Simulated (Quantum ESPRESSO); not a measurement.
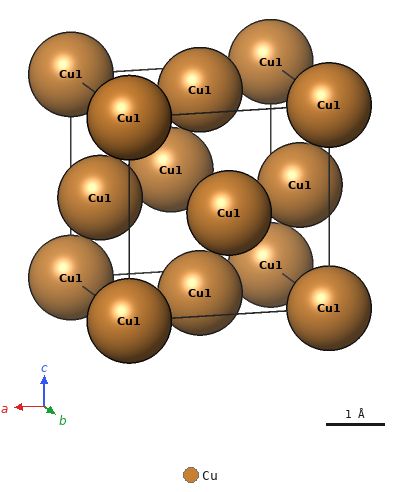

Figure 1. The input geometry (spheres-only view of the cell 4 times as large as that of the calculation, set on its symmetry axes, seen at an oblique angle; atoms are numbered from 1 in the order of the input). An atom can appear more than once, as a periodic image.

# Density-of-states run of Cu (part 1 of 2)

Cu (Fm-3m, 1 atom in the cell), computed with Kohn-Sham DFT of a periodic cell, vdW-DF-cx, SG15 PBE 1.2, spin-polarised (Quantum ESPRESSO 7.5).

The structure derives from an entry of the Crystallography Open Database.

Log:
```
This program is part of the open-source Quantum ESPRESSO suite
     for quantum simulation of materials; please cite
         "P. Giannozzi et al., J. Phys.:Condens. Matter 21 395502 (2009);
         "P. Giannozzi et al., J. Phys.:Condens. Matter 29 465901 (2017);
         "P. Giannozzi et al., J. Chem. Phys. 152 154105 (2020);
          URL
     in publications or presentations arising from this work. More details at

     IMPORTANT: XC functional enforced from input :
     Exchange-correlation= VDW-DF-CX
                           (   1   4  27   0   1   0   0)
     Any further DFT definition will be discarded
     Please, verify this is what you really want

     Message from routine setup:
     using ibrav=0 with symmetry is DISCOURAGED, use correct ibrav instead

     G-vector sticks info
     --------------------
     sticks:   dense  smooth     PW     G-vecs:    dense   smooth      PW
     Sum         439     439    151                 6231     6231    1139

     Using Slab Decomposition

     bravais-lattice index     =            0
     lattice parameter (alat)  =       4.8305  a.u.
     unit-cell volume          =      79.7006 (a.u.)^3
     number of atoms/cell      =            1
     number of atomic types    =            1
     number of electrons       =        19.00
     number of Kohn-Sham states=           19
     kinetic-energy cutoff     =      70.0000  Ry
     charge density cutoff     =     280.0000  Ry
     scf convergence threshold =      2.0E-10
     mixing beta               =       0.3000
     number of iterations used =            8  plain     mixing
     Exchange-correlation= VDW-DF-CX
                           (   1   4  27   0   1   0   0)

     celldm(1)=   4.830501  celldm(2)=   0.000000  celldm(3)=   0.000000
     celldm(4)=   0.000000  celldm(5)=   0.000000  celldm(6)=   0.000000

     crystal axes: (cart. coord. in units of alat)
               a(1) = (   0.000000   0.707107   0.707107 )
               a(2) = (   0.707107   0.000000   0.707107 )
               a(3) = (   0.707107   0.707107   0.000000 )

     reciprocal axes: (cart. coord. in units 2 pi/alat)
               b(1) = ( -0.707107  0.707107  0.707107 )
               b(2) = (  0.707107 -0.707107  0.707107 )
               b(3) = (  0.707107  0.707107 -0.707107 )

     PseudoPot. # 1 for Cu read from file:
     Cu_ONCV_PBE-1.2.upf
     Pseudo is Norm-conserving, Zval = 19.0
     Generated using ONCVPSP code by D. R. Hamann
     Using radial grid of  602 points,  6 beta functions with:
                l(1) =   0
                l(2) =   0
                l(3) =   1
                l(4) =   1
                l(5) =   2
                l(6) =   2

     atomic species   valence    mass     pseudopotential
     Cu               19.00    63.54600     Cu( 1.00)

     Starting magnetic structure
     atomic species   magnetization
     Cu             -0.028

     48 Sym. Ops., with inversion, found

   Cartesian axes

     site n.     atom                  positions (alat units)
         1        Cu     tau(   1) = (   0.0000000   0.0000000   0.0000000  )

     number of k points=    20  Gaussian smearing, width (Ry)=  0.0100
                       cart. coord. in units 2pi/alat
        k(    1) = (   0.0000000   0.0000000   0.0000000), wk =   0.0029155
        k(    2) = (   0.1010153   0.1010153  -0.1010153), wk =   0.0233236
        k(    3) = (   0.2020305   0.2020305  -0.2020305), wk =   0.0233236
        k(    4) = (   0.3030458   0.3030458  -0.3030458), wk =   0.0233236
        k(    5) = (   0.2020305  -0.0000000   0.0000000), wk =   0.0174927
        k(    6) = (   0.3030458   0.1010153  -0.1010153), wk =   0.0699708
        k(    7) = (   0.4040610   0.2020305  -0.2020305), wk =   0.0699708
        k(    8) = (  -0.2020305  -0.4040610   0.4040610), wk =   0.0699708
        k(    9) = (  -0.1010153  -0.3030458   0.3030458), wk =   0.0699708
        k(   10) = (  -0.0000000  -0.2020305   0.2020305), wk =   0.0349854
        k(   11) = (   0.4040610  -0.0000000   0.0000000), wk =   0.0174927
        k(   12) = (   0.5050763   0.1010153  -0.1010153), wk =   0.0699708
        k(   13) = (  -0.1010153  -0.5050763   0.5050763), wk =   0.0699708
        k(   14) = (   0.0000000  -0.4040610   0.4040610), wk =   0.0349854
        k(   15) = (   0.6060915  -0.0000000   0.0000000), wk =   0.0174927
        k(   16) = (  -0.0000000  -0.6060915   0.6060915), wk =   0.0349854
        k(   17) = (   0.4040610   0.2020305   0.0000000), wk =   0.0699708
        k(   18) = (  -0.2020305  -0.4040610   0.6060915), wk =   0.1399417
        k(   19) = (  -0.1010153  -0.5050763   0.7071068), wk =   0.0699708
        k(   20) = (  -0.0000000  -0.4040610   0.6060915), wk =   0.0699708

     Dense  grid:     6231 G-vectors     FFT dimensions: (  25,  25,  25)

     Generating pointlists ...
     new r_m :   0.4125 (alat units)  1.9926 (a.u.) for type    1

     Initial potential from superposition of free atoms

     starting charge      18.9734, renormalised to      19.0000

     %%%%%%%%%%%%%%%%%%%%%%%%%%%%%%%%%%%%%%%%%%%%%%%%%%%%%%%%%%%%%%%%%%%%%%%%
     %                                                                      %
     % You are using vdW-DF, which was implemented by the Thonhauser group. %
     % Please cite the following two papers that made this development      %
     % possible and the two reviews that describe the various versions:     %
     %                                                                      %
     %   T. Thonhauser et al., PRL 115, 136402 (2015).                      %
     %   T. Thonhauser et al., PRB 76, 125112 (2007).                       %
     %   K. Berland et al., Rep. Prog. Phys. 78, 066501 (2015).             %
     %   D.C. Langreth et al., J. Phys.: Condens. Matter 21, 084203 (2009). %
     %                                                                      %
     % If you are calculating stress with vdW-DF, please also cite:         %
     %                                                                      %
     %   R. Sabatini et al., J. Phys.: Condens. Matter 24, 424209 (2012).   %
     %   C.M. Frostenson et al., Electr. Struct. 4, 014001 (2022).          %
     %                                                                      %
     %%%%%%%%%%%%%%%%%%%%%%%%%%%%%%%%%%%%%%%%%%%%%%%%%%%%%%%%%%%%%%%%%%%%%%%%

     %%%%%%%%%%%%%%%%%%%%%%%%%%%%%%%%%%%%%%%%%%%%%%%%%%%%%%%%%%%%%%%%%%%%%%%%
     %                                                                      %
     %  vdW-DF NEWS:                                                        %
     %                                                                      %
     %  * vdW-DF3 is now available. DOI: 10.1021/acs.jctc.0c00471           %
     %    use with input_dft = 'vdW-DF3-opt1' or 'vdW-DF3-opt2'             %
     %                                                                      %
     %  * Unscreened and range-separated hybrid vdW-DF-cx functionals       %
     %    DOI: 10.1063/1.4986522 and 10.1088/1361-648X/ac2ad2               %
     %    use with input_dft = 'vdW-DF-cx0'    and 'vdW-DF-ahcx'            %
     %  * Unscreened and range-separated hybrid vdW-DF2-b86r functionals    %
     %    DOI: 10.1063/1.4986522 and DOI: 10.1103/PhysRevX.12.041003        %
     %    use with input_dft = 'vdW-DF2-br0' and 'vdW-DF2-ahbr'             %
     %                                                                      %
     %%%%%%%%%%%%%%%%%%%%%%%%%%%%%%%%%%%%%%%%%%%%%%%%%%%%%%%%%%%%%%%%%%%%%%%%

     Starting wfcs are random

     Self-consistent Calculation

     iteration #  1     ecut=    70.00 Ry     beta= 0.30
     Davidson diagonalization with overlap
     ethr =  1.00E-02,  avg # of iterations =  8.1

     Threshold (ethr) on eigenvalues was too large:
     Diagonalizing with lowered threshold

     Davidson diagonalization with overlap
     ethr =  6.49E-05,  avg # of iterations =  2.8

     total energy              =    -365.00844981 Ry
     estimated scf accuracy    <       0.01032498 Ry

     total magnetization       =    -0.01 Bohr mag/cell
     absolute magnetization    =     0.06 Bohr mag/cell

     iteration #  2     ecut=    70.00 Ry     beta= 0.30
     Davidson diagonalization with overlap
     ethr =  5.43E-05,  avg # of iterations =  1.0

     total energy              =    -365.01013441 Ry
     estimated scf accuracy    <       0.00504607 Ry

     total magnetization       =    -0.01 Bohr mag/cell
     absolute magnetization    =     0.05 Bohr mag/cell

     iteration #  3     ecut=    70.00 Ry     beta= 0.30
     Davidson diagonalization with overlap
     ethr =  2.66E-05,  avg # of iterations =  1.0

     total energy              =    -365.01044211 Ry
     estimated scf accuracy    <       0.00013304 Ry

     total magnetization       =     0.00 Bohr mag/cell
     absolute magnetization    =     0.02 Bohr mag/cell

     iteration #  4     ecut=    70.00 Ry     beta= 0.30
     Davidson diagonalization with overlap
     ethr =  7.00E-07,  avg # of iterations =  1.6

     total energy              =    -365.01044413 Ry
     estimated scf accuracy    <       0.00004544 Ry

     total magnetization       =     0.00 Bohr mag/cell
     absolute magnetization    =     0.01 Bohr mag/cell

     iteration #  5     ecut=    70.00 Ry     beta= 0.30
     Davidson diagonalization with overlap
     ethr =  2.39E-07,  avg # of iterations =  1.0

     total energy              =    -365.01045057 Ry
     estimated scf accuracy    <       0.00000071 Ry

     total magnetization       =     0.00 Bohr mag/cell
     absolute magnetization    =     0.00 Bohr mag/cell

     iteration #  6     ecut=    70.00 Ry     beta= 0.30
     Davidson diagonalization with overlap
     ethr =  3.71E-09,  avg # of iterations =  2.0

     total energy              =    -365.01045132 Ry
     estimated scf accuracy    <       0.00000030 Ry

     total magnetization       =     0.00 Bohr mag/cell
     absolute magnetization    =     0.00 Bohr mag/cell

     iteration #  7     ecut=    70.00 Ry     beta= 0.30
     Davidson diagonalization with overlap
     ethr =  1.57E-09,  avg # of iterations =  2.0

     total energy              =    -365.01045148 Ry
     estimated scf accuracy    <       0.00000001 Ry

     total magnetization       =     0.00 Bohr mag/cell
     absolute magnetization    =     0.00 Bohr mag/cell

     iteration #  8     ecut=    70.00 Ry     beta= 0.30
     Davidson diagonalization with overlap
     ethr =  5.48E-11,  avg # of iterations =  1.5

     total energy              =    -365.01045149 Ry
     estimated scf accuracy    <          2.0E-09 Ry

     total magnetization       =     0.00 Bohr mag/cell
     absolute magnetization    =     0.00 Bohr mag/cell

     iteration #  9     ecut=    70.00 Ry     beta= 0.30
     Davidson diagonalization with overlap
     ethr =  1.06E-11,  avg # of iterations =  2.0

     Magnetic moment per site  (integrated on atomic sphere of radius R)
     atom   1 (R=0.413)  charge= 17.8238  magn= -0.0000

     End of self-consistent calculation

 ------ SPIN UP ------------

          k = 0.0000 0.0000 0.0000 (   749 PWs)   bands (ev):

   -95.1627 -52.4491 -52.4491 -52.4491   8.0363  14.4405  14.4405  14.4405
    15.2902  15.2902  40.3481  42.7145  42.7145  42.7145  45.1983  45.1983
    45.1983  49.0693  53.8736

          k = 0.1010 0.1010-0.1010 (   791 PWs)   bands (ev):

   -95.1601 -52.4695 -52.4522 -52.4522   8.7696  14.2942  14.5507  14.5507
    15.2478  15.2478  35.3677  40.8121  41.2592  41.2592  47.2117  47.5124
    47.5124  49.7823  49.7823

          k = 0.2020 0.2020-0.2020 (   796 PWs)   bands (ev):

   -95.1542 -52.5150 -52.4591 -52.4591  10.7137  14.2117  14.5680  14.5680
    15.4471  15.4471  28.1877  39.8749  39.9885  39.9885  45.1633  45.1633
    47.2946  52.8768  52.8768

          k = 0.3030 0.3030-0.3030 (   784 PWs)   bands (ev):

   -95.1495 -52.5513 -52.4646 -52.4646  12.2186  14.4282  14.4282  15.6552
    15.7961  15.7961  22.4328  38.9320  39.4996  39.4996  42.8717  42.8717
    47.7036  58.7792  58.7792

          k = 0.2020-0.0000 0.0000 (   797 PWs)   bands (ev):

   -95.1592 -52.4688 -52.4569 -52.4569   9.0106  14.1552  14.6654  14.6654
    15.0359  15.3834  38.0415  38.0415  38.1780  40.0690  44.2858  49.4457
    50.3923  50.3923  53.7541

          k = 0.3030 0.1010-0.1010 (   800 PWs)   bands (ev):

   -95.1544 -52.5024 -52.4649 -52.4636  10.5619  13.9099  14.5888  14.8158
    15.2948  15.5591  30.9719  36.1468  37.7371  39.3458  43.8416  48.8459
    50.6021  52.4401  55.8292

          k = 0.4041 0.2020-0.2020 (   785 PWs)   bands (ev):

   -95.1493 -52.5388 -52.4732 -52.4700  12.3684  14.0909  14.3819  14.7106
    15.8415  16.5596  24.5448  35.3531  35.7525  38.0503  47.5931  47.7310
    49.1562  52.8474  61.0514

          k =-0.2020-0.4041 0.4041 (   790 PWs)   bands (ev):

   -95.1478 -52.5494 -52.4799 -52.4685  12.7121  14.1599  14.6236  14.7434
    15.7785  18.1178  21.5709  33.3476  37.0466  38.4564  45.8899  46.8271
    52.1041  57.2704  57.9033

          k =-0.1010-0.3030 0.3030 (   796 PWs)   bands (ev):

   -95.1509 -52.5273 -52.4776 -52.4615  11.9219  14.0830  14.3746  14.7148
    15.3308  16.3112  26.5558  32.7296  39.9884  40.2004  45.2588  45.8288
    51.3335  52.6453  55.3668

          k =-0.0000-0.2020 0.2020 (   801 PWs)   bands (ev):

   -95.1564 -52.4916 -52.4654 -52.4543   9.9268  14.0766  14.5964  14.7591
    15.0252  15.5597  33.1193  33.7770  43.3168  43.5480  44.2251  45.3973
    46.2520  51.4501  54.6321

          k = 0.4041-0.0000 0.0000 (   801 PWs)   bands (ev):

   -95.1514 -52.5123 -52.4744 -52.4744  11.4579  13.5483  14.8870  15.2798
    15.2798  15.6182  33.5190  33.5190  33.8427  36.1433  38.7969  56.2775
    56.2775  57.5161  57.8115

          k = 0.5051 0.1010-0.1010 (   782 PWs)   bands (ev):

   -95.1474 -52.5336 -52.4869 -52.4806  12.6098  13.3869  14.7728  15.3275
    15.8707  16.9092  27.9637  30.1916  32.5338  36.7273  41.8201  53.9860
    54.8574  59.7655  63.6377

          k =-0.1010-0.5051 0.5051 (   783 PWs)   bands (ev):

   -95.1454 -52.5364 -52.5056 -52.4787  13.2151  13.5344  14.4644  15.1768
    15.8177  20.4675  22.5548  27.6950  33.4587  37.1031  48.3395  51.6712
    52.7508  58.5340  59.7754

          k = 0.0000-0.4041 0.4041 (   792 PWs)   bands (ev):

   -95.1470 -52.5281 -52.5070 -52.4703  13.2428  13.8945  14.0172  15.0224
    15.4386  18.3811  25.4458  27.0867  36.1196  38.2840  49.6555  49.9726
    52.2691  54.7410  56.9883

          k = 0.6061-0.0000 0.0000 (   785 PWs)   bands (ev):

   -95.1451 -52.5464 -52.4884 -52.4884  12.5489  13.0844  15.8113  15.8957
    15.8957  17.6365  26.3238  30.8478  30.8478  35.2229  37.7492  59.7823
    62.3861  62.3861  63.5019

          k =-0.0000-0.6061 0.6061 (   776 PWs)   bands (ev):

   -95.1443 -52.5454 -52.4990 -52.4876  12.7848  13.1535  15.3592  15.6798
    15.9296  20.0556  24.7383  26.8128  31.1898  36.2586  41.1913  57.0499
    59.0305  61.6379  62.7966

          k = 0.4041 0.2020 0.0000 (   788 PWs)   bands (ev):
```

Timing: the Quantum ESPRESSO run behind this took 4.6 min (wall time) on one thread of AMD EPYC 7B13 (Zen 3). The host was shared with other jobs.
